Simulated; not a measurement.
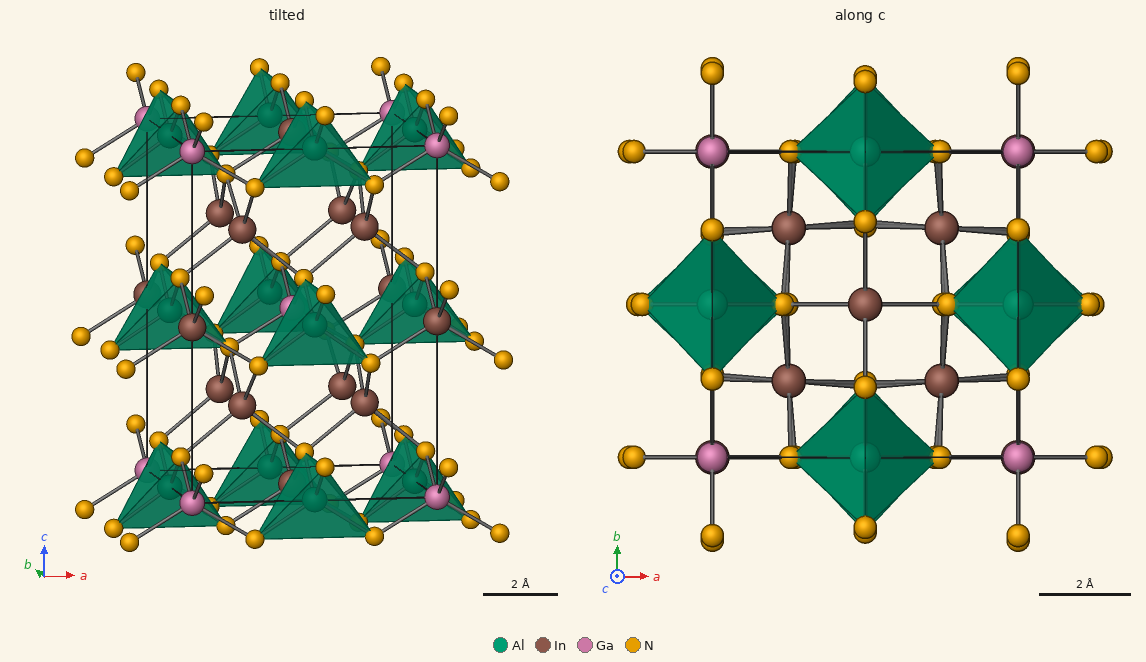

View slightly off an axis and along the c axis, drawn as a polyhedral model. One conventional unit cell is outlined, and atoms on its boundary appear in each equivalent place. Some neighbours outside the box are added.

The composition is Al2In5GaN8.

> What is the coordination of Al?

Four N in a tetrahedral arrangement at about 1.9 Å.

> Describe the environment of the Ga atoms.

Each Ga has four N in a distorted tetrahedral arrangement at about 2.0 Å.

> What kind of network do the bonds form?

The bonds build a three-dimensional framework.

> Name the polyhedra and say how they connect.

The polyhedra are AlN4 tetrahedra; they share no atoms with one another.

Provenance: a structure listed in the Materials Project, with elements exchanged, so it need not be a known form of the compound. The final geometry of a relaxation with the program, DFT r2SCAN, scalar-relativistic, plane waves, PAW is shown.

Time and hardware: the r2SCAN cell relaxation behind this (16 atoms in its input) took 7.7 min of wall time on 2 threads of Arm Neoverse V1, with a peak memory of 1.2 GiB. The host was shared, so the time is rough. The program was a development build.
